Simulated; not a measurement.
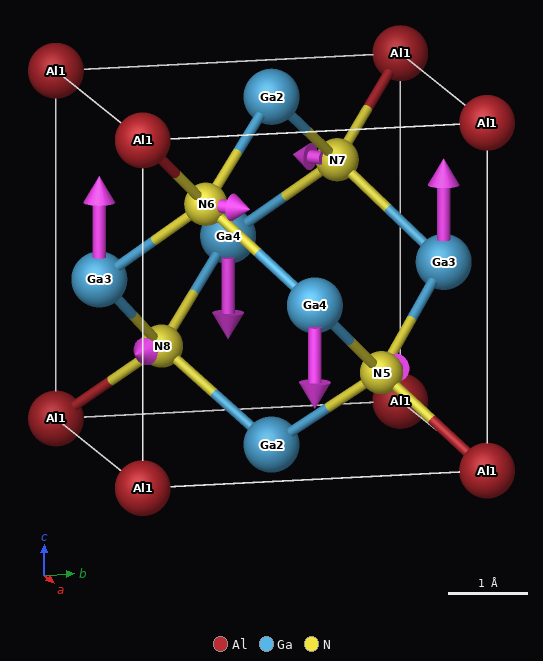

The lowest optical mode of a crystal of AlGa₃N₄ at 1.02 times its rest volume, space group P-43m (No. 215), at the zone centre. The pink arrows are the displacements of the atoms (eigenvector over the root of the mass), of arbitrary overall length and sign. A ball-and-stick model of the cell of the calculation, seen slightly off an axis.

Level of theory: DFT PBEsol, scalar-relativistic, plane waves, PAW. Settings: plane-wave cutoff 420 eV; k-point mesh 6 × 6 × 6; occupations fixed; no spin polarisation.

Frequencies are those without the non-analytic (LO–TO) term.

### Is this crystal at a minimum with respect to the drawn distortion?

Yes: this softest mode has a real frequency, and so have all others here. That speaks for this wave vector alone: the rest of the zone isn't judged here. This is the T₁ mode (triply degenerate; one member of the set is drawn) at 188 cm⁻¹, the lowest optical level, silent by symmetry (neither infrared- nor Raman-active). The Al atoms stay at rest; atoms of one kind move against one another, with no net shift of any sublattice; it mainly bends the Al–N, Ga–N bonds; the kinetic energy is shared as Ga 94 %, N 6 %.

Cost: the PBEsol phonon run behind this needed 98 s on 2 threads of Intel Xeon 6975P-C (Granite Rapids), with a peak memory of 1.9 GiB. Launch command: `dft run input.yaml --threads 2 --pin off --max-ram 6144MiB --backend cpu --events-out ev --progress --plain --runs-dir out`. The host was shared, and the program was a development build.
